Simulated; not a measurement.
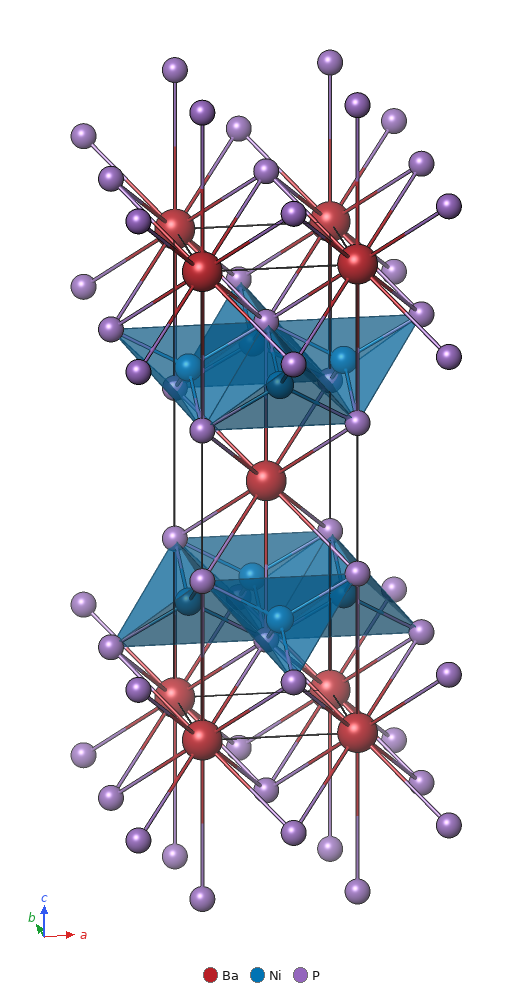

The crystal in a polyhedral representation, seen slightly off an axis. The frame is the conventional unit cell; atoms at its boundary are shown with their periodic copies. Some atoms of the next cells are drawn as well.

The box has a = 3.91 Å, b = 3.91 Å, c = 12.08 Å, α = 90.00°, β = 90.00°, γ = 90.00°.

The composition is BaNi2P2.

To which lattice type does it belong?

Answer. Body-centred tetragonal.

Give the space group.

Answer. I4/mmm (No. 139), with Ba on 2a, Ni on 4d and P on 4e.

Give the prototype.

Answer. ThCr₂Si₂ type.

What is the coordination of Ni?

Answer. Each Ni has four P in a distorted tetrahedral arrangement at about 2.2 Å.

How do the bonded atoms link up through the crystal?

Answer. With all bonds counted the structure is a three-dimensional framework. Leaving out the bonds to Ba, what remains is NiP layers parallel to (001).

Name the polyhedra and say how they connect.

Answer. The polyhedra are NiP4 tetrahedra; they share corners and edges.

The initial geometry was a structure listed in the Materials Project. Earlier steps of the study may have refined or changed the cell and positions. An electronic-structure calculation with the program was run on it.

A run of the r2SCAN single point behind this (5 atoms in its input) took 52 s on 2 threads of Arm Neoverse V2, with a peak memory of 0.69 GiB. Launch command: `dft run input.yaml --threads 2 --pin off --max-ram 5120MiB --backend cpu --events-out ev --progress --plain --runs-dir out`. The host was shared, so the time is rough. The program was a development build.
